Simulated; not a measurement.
Here is a crystal structure:

```
Fe I
1.0
     4.02312    0.00000    0.00000
    -2.01156    3.48412    0.00000
     0.00000    0.00000    7.67644
Fe I
1 2
Cartesian
  0.0000 0.0000 0.0000
  0.0000 2.3227 1.6106
  2.0116 1.1614 6.0658
```

Before looking at a picture, describe the arrangement of atoms.

Formula: FeI2. The space group is P-3m1 (No. 164); the lattice is primitive hexagonal. It belongs to the family called cadmium iodide (CdI₂, 1T) type. The cell comprises 1 formula unit: 1 Fe, 2 I. The polyhedra are FeI6 octahedra; they share edges. Each Fe atom is coordinated by six I in an octahedral arrangement at 2.83 Å. Each I atom has three Fe in a trigonal pyramidal arrangement at 2.83 Å around it. The contacts within bonding distance build FeI2 layers parallel to (001).

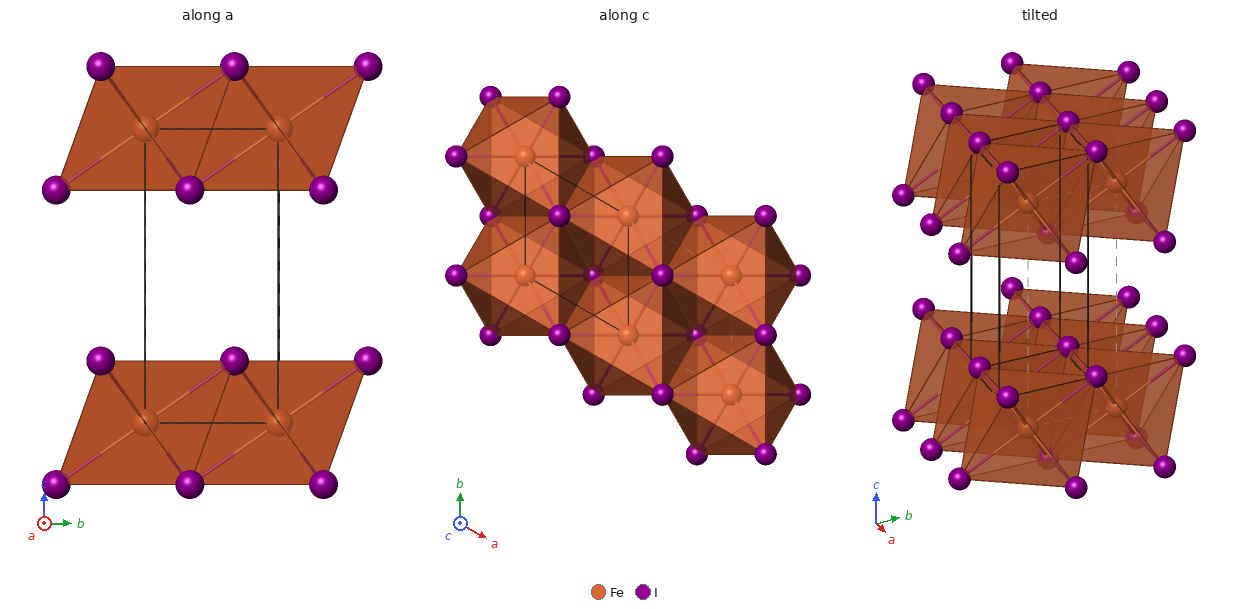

A polyhedral rendering, viewed along the a axis, along the c axis and slightly off an axis. One conventional unit cell is drawn solid; the view covers 2×1×1 cells. A few atoms beyond the faces are included.

The cell started as a structure as deposited in the Crystallography Open Database. A relaxation with DFT PBE, scalar-relativistic, plane waves, PAW gave the geometry drawn.

The PBE cell relaxation behind this (3 atoms in its input) took 4.5 min of wall time on one thread of Intel Xeon Platinum 8488C (Sapphire Rapids), with a peak memory of 0.79 GiB. The command was `dft run input.yaml --threads 1 --pin off --max-ram 2560MiB --backend cpu --events-out ev --progress --plain --runs-dir out`. The host was shared with other jobs. The program was a development build.
